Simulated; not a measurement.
Pt (Fm-3m, No. 225): the geometry relaxed with DFT PBE, scalar-relativistic, plane waves, PAW.

```yaml
crystal:
  lattice:
    - [3.97004, 0.00000, 0.00000]
    - [0.00000, 3.97004, 0.00000]
    - [0.00000, 0.00000, 3.97004]
  atoms:
    - { symbol: Pt, position: [0.00000, 0.00000, 0.00000] }
    - { symbol: Pt, position: [0.00000, 0.50000, 0.50000] }
    - { symbol: Pt, position: [0.50000, 0.00000, 0.50000] }
    - { symbol: Pt, position: [0.50000, 0.50000, 0.00000] }
```

**What will a HAADF-like image along [001] show? Simulation: incoherent imaging, intensity Z^1.7 per atom, probe width 1.08 Å, thin sample. The probe carries 25 % of its weight in a tail 2.5 times as wide. Shot noise and the speckle of an amorphous layer were added.**

The columns repeat on a square net with a repeat of 1.99 Å (plane group p4mm). All columns are alike (Pt). The shortest distance between visible columns is 1.99 Å in projection. Along the beam the structure repeats every 3.97 Å (by the cell; the image doesn't show it).

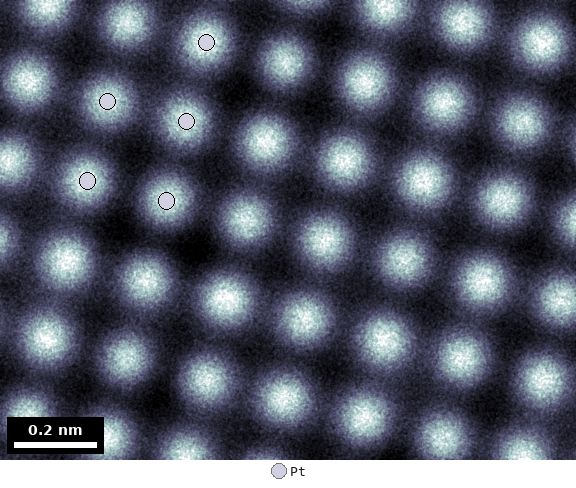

The simulated image, with the columns of the model marked in one corner.

Timing: the PBE cell relaxation behind this needed 12 s (wall time) on one thread (processor not recorded). The program was a development build.
